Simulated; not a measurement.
System: Ti, space group P6/mmm (No. 191).

Starting cell:
```xyz
3
Lattice="4.5235 0.0000 0.0000 -2.2618 3.9175 0.0000 0.0000 0.0000 2.7967" Properties=species:S:1:pos:R:3 pbc="T T T"
Ti    0.0000    0.0000    0.0000
Ti    0.0000    2.6117    1.3984
Ti    2.2618    1.3058    1.3984
```

Calculation: mode Grüneisen parameters, minus d ln(frequency) over d ln(volume), from cells at 0.98 and 1.02 times the rest volume with shape and atoms relaxed, modes matched by rank; plane waves with PAW datasets, Γ-centred k mesh. Level: PBEsol, no spin polarisation.

```json
{"setting": "wave cutoff", "value": "420 eV"}
{"setting": "k mesh", "value": "12×12×14"}
{"setting": "occupations", "value": "Fermi–Dirac"}
{"setting": "smearing width", "value": "0.15 eV"}
{"setting": "phonon method", "value": "linear response"}
{"setting": "q mesh", "value": "1×1×1"}
```

Describe the result: the mode Grüneisen parameters against frequency.

They run from 0.94 to 2.83; none is negative, so every mode shown stiffens under compression.

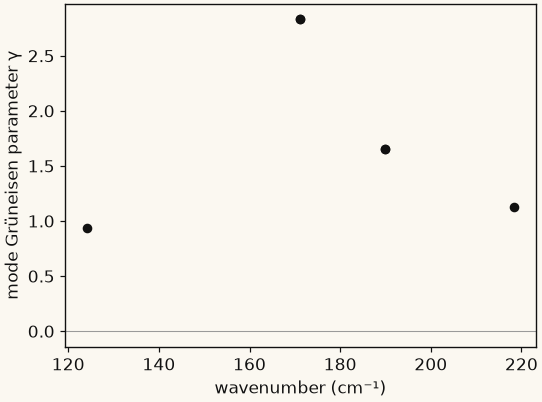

Keep in mind: bands taken in; lies under the reference phase in this functional; metal sensitive to the k mesh.

Wall time of the runs: PBEsol fixed-volume relaxation (2 runs, 3 atoms), 27 s each; PBEsol cell relaxation (3 atoms), 31 s; PBEsol phonon run (3 runs), 2.2 to 2.3 min each. They ran on one thread of Intel Xeon Platinum 8488C (Sapphire Rapids). Each time covers all that its run computed. The hosts were shared, so the times are rough. The program was a development build.
